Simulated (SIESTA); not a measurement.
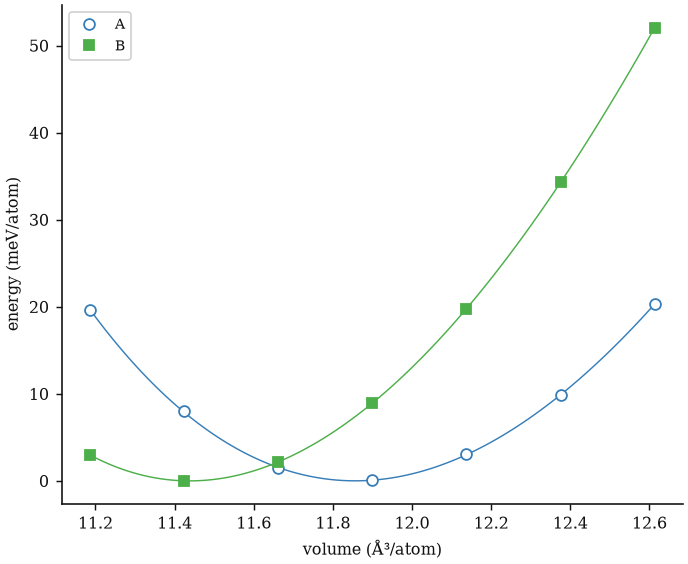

The figure compares two calculations of the energy against volume, each curve from its own zero. The first is for ZnO, space group P6_3mc (No. 186).

The cell holds 4 atoms.

Computed with SIESTA 5.4.2: DFT in numerical atomic orbitals with pseudopotentials, no spin polarisation; energies at scaled volumes of the given cell, shape and fractions fixed, counted from the fit's minimum, third-order Birch-Murnaghan fit. Level: LDA.

k mesh 9×9×5; occupations Fermi–Dirac; smearing width 0.05 eV; potentials PseudoDojo 0.4 standard, converted to PSML, two zetas on semicore shells; program settings basis DZP, mesh cutoff 800 Ry.

In the second, the level changes from LDA to PBEsol.

**Which of A and B is the second calculation, and what did the change do?**

A. The equilibrium volume rises from 11.44 to 11.86 Å³/atom (+3.7 %) and the bulk modulus falls from 165 to 150 GPa (−9.1 %).

For both, limits of the calculation: mulliken charges mean little with such far-reaching orbitals; short basis over semicore shells; valence orbitals made in semicore potential; the atomic fractions, and in a volume scan the shape, are frozen while scaling, which makes layered, chain and framework solids too stiff.

V0 and the bulk modulus come from third-order Birch–Murnaghan fits.

Wall-clock times with 4 atoms in the input: PBEsol single point (7 runs), 30 to 33 s each; LDA single point (7 runs), 32 to 34 s each; PBEsol equation of state, 3.7 min; LDA equation of state, 3.9 min. They ran on one thread of Arm Neoverse V1 or Arm Neoverse V2. This isn't a like-for-like benchmark. The hosts were shared, so the times are rough.
